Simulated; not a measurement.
# Calculations on Ti

## 1. Vibrations

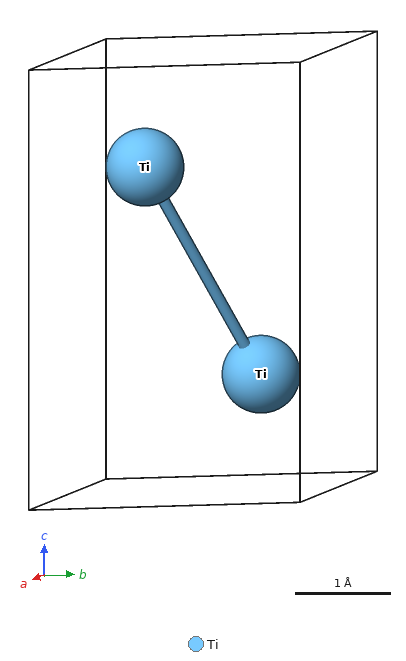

Lattice vibrations of a crystal of Ti, space group P6₃/mmc (No. 194), at the zone centre. A ball-and-stick model of the cell of the calculation, seen slightly off an axis.

The calculation used DFT PBE, scalar-relativistic, plane waves, PAW. Settings: plane-wave cutoff 420 eV; k-point mesh 18 × 18 × 10; occupations fermi dirac; smearing width 0.15 eV; no spin polarisation.

The frequencies depend somewhat on the k-mesh and the smearing.

Question: Give the spectrum at this point.

Answer: The calculation's cell holds 2 atoms, so there are 3 optical modes, in 2 levels. The optical modes span E₂g + B₁g. No level is unstable.

```json
{"level": "1", "symmetry": "E₂g", "frequency (cm⁻¹)": "114", "activity": "Raman-active"}
{"level": "2", "symmetry": "B₁g", "frequency (cm⁻¹)": "196", "activity": "silent"}
```

The modes drawn as arrows (one member of each degenerate set):

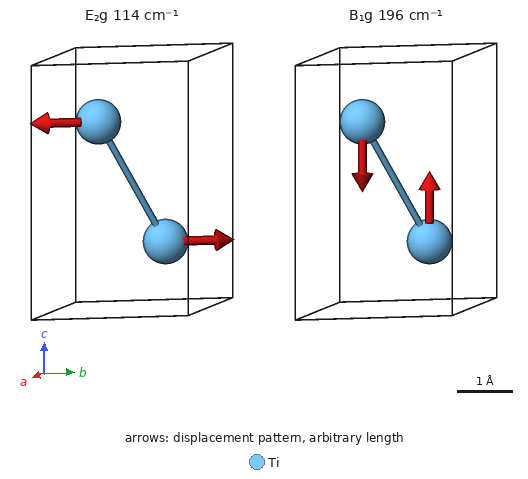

## 2. Vibrations

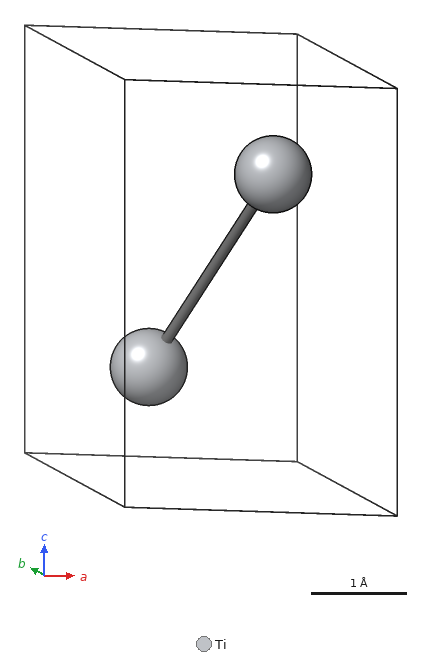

Phonons of crystalline Ti at 0.98 times its rest volume, space group P6₃/mmc (No. 194), at the zone centre. A ball-and-stick model of the cell of the calculation, seen slightly off an axis.

Theory: DFT PBE, scalar-relativistic, plane waves, PAW.

The input:
```yaml
crystal:
  lattice:
    - [2.9204605275, 0.0, 0.0]
    - [-1.4602302637, 2.5291930076, 0.0]
    - [0.0, 0.0, 4.6337436022]
  atoms:
    - { symbol: Ti, position: [0.3333333333, 0.6666666667, 0.25] }
    - { symbol: Ti, position: [0.6666666667, 0.3333333333, 0.75] }
basis:
  ecutwfc: 420
kpoints:
  mp_grid: { grid: [18, 18, 10] }
hamiltonian:
  xc: pbe
scf:
  occupations: { method: fermi_dirac, width: 0.15 }
output:
  eigenvalues: true
phonons:
  method: dfpt
  eigenvectors: true
```

Command:
```bash
dft run input.yaml --threads 1 --pin off --max-ram 3072MiB --backend cpu --events-out ev --progress --plain --runs-dir out
```

The frequencies depend somewhat on the k-mesh and the smearing.

Question: Give the spectrum at this point.

Answer: The calculation's cell holds 2 atoms, so there are 3 optical modes, in 2 levels. The optical modes span E₂g + B₁g. No level is unstable.

```json
{"level": "1", "symmetry": "E₂g", "frequency (cm⁻¹)": "114", "activity": "Raman-active"}
{"level": "2", "symmetry": "B₁g", "frequency (cm⁻¹)": "208", "activity": "silent"}
```

The displacement patterns (one member of each degenerate set):

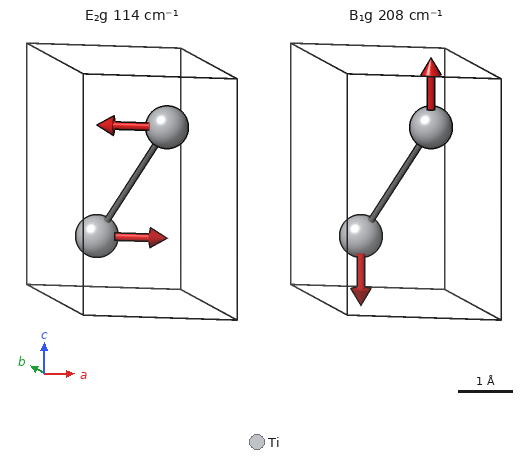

## 3. One mode

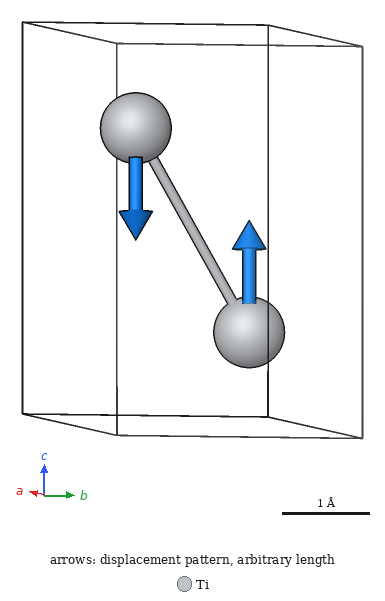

One vibrational mode of crystalline Ti relaxed at 11 GPa at the zone centre. The blue arrows are the displacements of the atoms (eigenvector over the root of the mass), of arbitrary overall length and sign. A ball-and-stick model of the cell of the calculation, seen from a free direction.

Theory: DFT PBE, scalar-relativistic, plane waves, PAW.

Input file:
```yaml
crystal:
  lattice:
    - [2.855538262, 0.0, 0.0]
    - [-1.427769131, 2.4729686764, 0.0]
    - [0.0, 0.0, 4.537547696]
  atoms:
    - { symbol: Ti, position: [0.3333333333, 0.6666666667, 0.25] }
    - { symbol: Ti, position: [0.6666666667, 0.3333333333, 0.75] }
basis:
  ecutwfc: 420
kpoints:
  mp_grid: { grid: [18, 18, 10] }
hamiltonian:
  xc: pbe
scf:
  occupations: { method: fermi_dirac, width: 0.15 }
output:
  eigenvalues: true
phonons:
  method: dfpt
  eigenvectors: true
```

Run as
```bash
dft run input.yaml --threads 1 --pin off --max-ram 3072MiB --backend cpu --events-out ev --progress --plain --runs-dir out
```

The frequencies depend somewhat on the k-mesh and the smearing.

Q: What mode is this, and where does it lie in the spectrum?

A: This is the B₁g mode at 245 cm⁻¹, the highest optical level, silent by symmetry (neither infrared- nor Raman-active). All motion is along c; atoms of one kind move against one another, with no net shift of their sublattice.

## 4. One mode

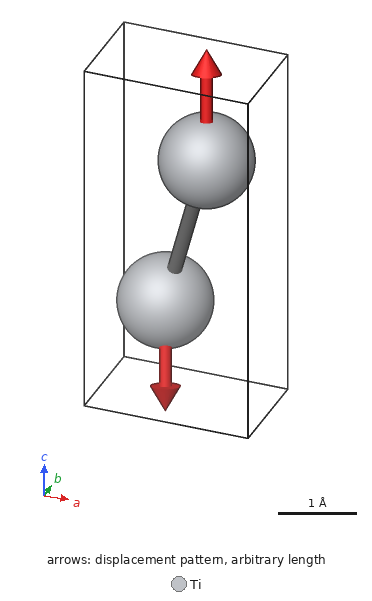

One vibrational mode of a crystal of Ti relaxed at 22 GPa at the zone centre. The red arrows are the displacements of the atoms (eigenvector over the root of the mass), of arbitrary overall length and sign. The picture is a ball-and-stick view of the cell of the calculation, seen slightly off an axis.

Level of theory: DFT PBE, scalar-relativistic, plane waves, PAW. Set-up: plane-wave cutoff 420 eV; k-point mesh 18 × 18 × 10; occupations fermi dirac; smearing width 0.15 eV; target pressure 22 GPa; no spin polarisation.

The frequencies depend somewhat on the k-mesh and the smearing.

### What mode is this, and where does it lie in the spectrum?

This is the B₁g mode at 283 cm⁻¹, the highest optical level, silent by symmetry (neither infrared- nor Raman-active). All motion is along c; atoms of one kind move against one another, with no net shift of their sublattice.

## 5. Softest mode

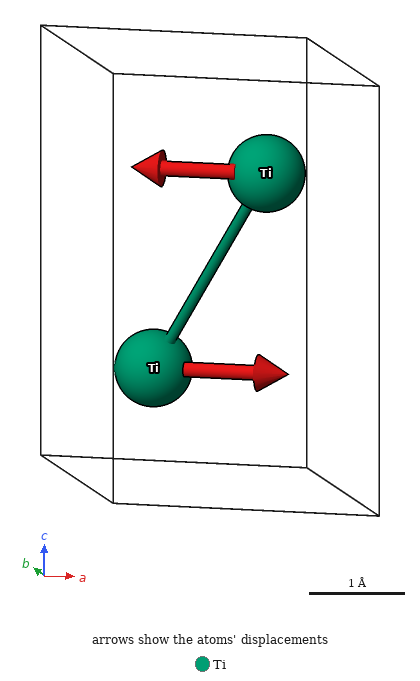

The lowest optical mode of crystalline Ti relaxed at 5 GPa, space group P6₃/mmc (No. 194), at the zone centre. Displacements are drawn as red arrows; their common scale and sign are arbitrary. The picture is a ball-and-stick view of the cell of the calculation, seen slightly off an axis.

Level of theory: DFT PBE, scalar-relativistic, plane waves, PAW. Set-up: plane-wave cutoff 420 eV; k-point mesh 18 × 18 × 10; occupations fermi dirac; smearing width 0.15 eV; target pressure 5 GPa; no spin polarisation.

The frequencies depend somewhat on the k-mesh and the smearing.

Is the structure stable against all modes at this point?

Yes: this softest mode has a real frequency, and so have all others here. That speaks for this wave vector alone: the rest of the zone isn't judged here. This is the E₂g mode (doubly degenerate; one member of the set is drawn) at 113 cm⁻¹, the lowest optical level, Raman-active by symmetry. All motion is along a; atoms of one kind move against one another, with no net shift of their sublattice.

## 6. Softest mode

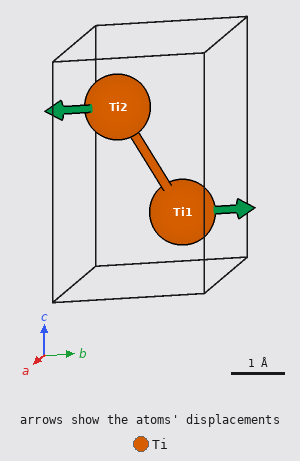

The lowest optical mode of a crystal of Ti at 1.02 times its rest volume, space group P6₃/mmc (No. 194), at the zone centre. The green arrows give the relative displacements of the atoms. A ball-and-stick model of the cell of the calculation, seen slightly off an axis.

Theory: DFT PBE, scalar-relativistic, plane waves, PAW. Set-up: plane-wave cutoff 420 eV; k-point mesh 18 × 18 × 10; occupations fermi dirac; smearing width 0.15 eV; no spin polarisation.

The frequencies depend somewhat on the k-mesh and the smearing.

> Is the structure stable against all modes at this point?

Yes: this softest mode has a real frequency, and so have all others here. That speaks for this wave vector alone: the rest of the zone isn't judged here. This is the E₂g mode (doubly degenerate; one member of the set is drawn) at 3.44 THz, the lowest optical level, Raman-active by symmetry. All motion is along b; atoms of one kind move against one another, with no net shift of their sublattice.

Time and hardware: 6 timed runs behind this (PBE phonon) needed 51 to 65 s of wall time each (median 61 s), on one thread of Intel Xeon Platinum 8375C (Ice Lake). The hosts were shared with other jobs. The program was a development build.
